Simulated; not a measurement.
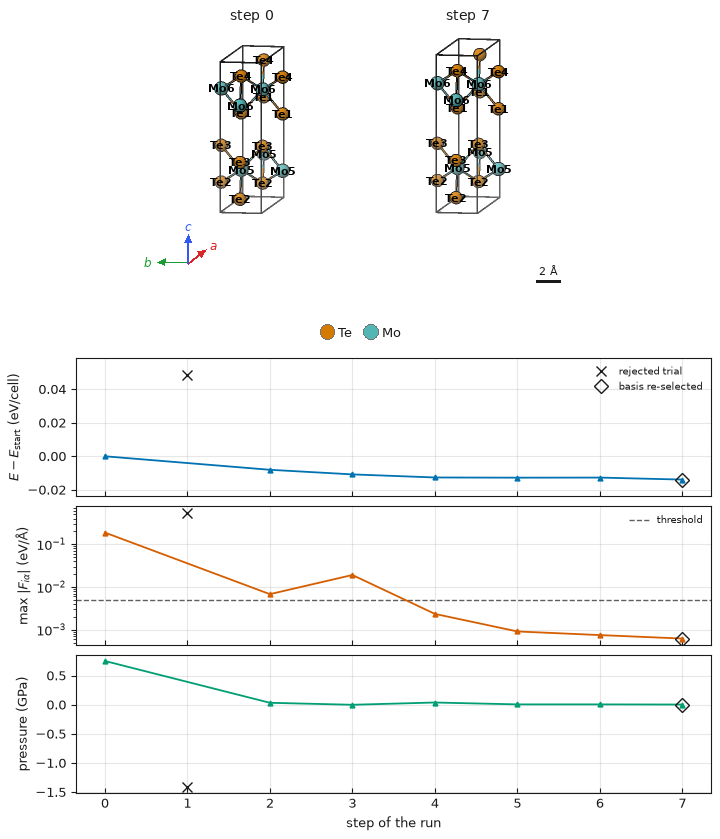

First and last geometry of a relaxation of crystalline Te$_{2}$Mo (set up in P6_3/mmc), with the history of the run. Style: ball-and-stick. Shown: the cell of the calculation, from a free direction.

Theory: DFT PBE, scalar-relativistic, plane waves, PAW.

Input file:
```yaml
crystal:
  lattice:
    - [3.5656545593, 0.0, 0.0]
    - [-1.7828272797, 3.0879474295, 0.0]
    - [0.0, 0.0, 14.64777841]
  atoms:
    - { symbol: Te, position: [0.33333333, 0.66666667, 0.62782269] }
    - { symbol: Te, position: [0.66666667, 0.33333333, 0.12782269] }
    - { symbol: Te, position: [0.66666667, 0.33333333, 0.37217731] }
    - { symbol: Te, position: [0.33333333, 0.66666667, 0.87217731] }
    - { symbol: Mo, position: [0.33333333, 0.66666667, 0.25] }
    - { symbol: Mo, position: [0.66666667, 0.33333333, 0.75] }
basis:
  ecutwfc: 420
kpoints:
  mp_grid: { grid: [9, 9, 2] }
hamiltonian:
  xc: pbe
scf:
  occupations: { method: gaussian, width: 0.02 }
output:
  forces: true
  stress: true
  eigenvalues: true
relax:
  adjacent_minimum: "off"
  f_tol: 0.005
  max_steps: 80
  cell: { stress_tol: 0.05 }
```

Run as
```bash
dft run input.yaml --threads 1 --pin off --max-ram 2560MiB --backend cpu --events-out ev --progress --plain --runs-dir out
```

What do the curves and the structures tell?

Answer. It converged. The largest moves relative to the cell, 0.065 Å, are those of Te1, Te2, Te3 and Te4. Te2 goes along +c. Mo stays in place. The volume changes by +4.2 %, with a = b 3.566 → 3.557 Å (−0.3 %), c 14.648 → 15.334 Å (+4.7 %). Near-neighbour distances that change, for instance: Te1–Mo6 2.728 → 2.736 Å. The space group stays P6_3/mmc (No. 194). Over 5 accepted moves (7 points after the start) the energy falls by 13.9 meV per cell of the calculation. Largest force component: 0.19 eV/Å at the start, 0.00062 eV/Å at the end. The pressure goes from 0.75 to 0.00 GPa. The line search rejected the trial step at point 1 of the run, counted from 0. At 1 point the geometry stayed and the basis and grid were re-selected for the new cell (energy shift of 1.2 meV per cell of the calculation at most each time).

```tsv
step	E − E(0), meV/atom	largest force component, eV/Å	pressure, GPa	volume, Å³/atom	note
0	0.00	0.1880	0.75	26.880	
1	8.12	0.5532	-1.41	26.711	rejected
2	-1.34	0.0068	0.03	27.001	
3	-1.80	0.0191	0.00	27.250	
4	-2.11	0.0023	0.04	27.696	
5	-2.13	0.0009	0.01	27.886	
6	-2.12	0.0008	0.01	27.997	
7	-2.32	0.0006	0.00	27.997	same geometry, new basis
```

A run of the PBE cell relaxation behind this (6 atoms in its input) took 89 s of wall time on one thread of Intel Xeon Platinum 8375C (Ice Lake), with a peak memory of 0.57 GiB. The host was shared, and the program was a development build.
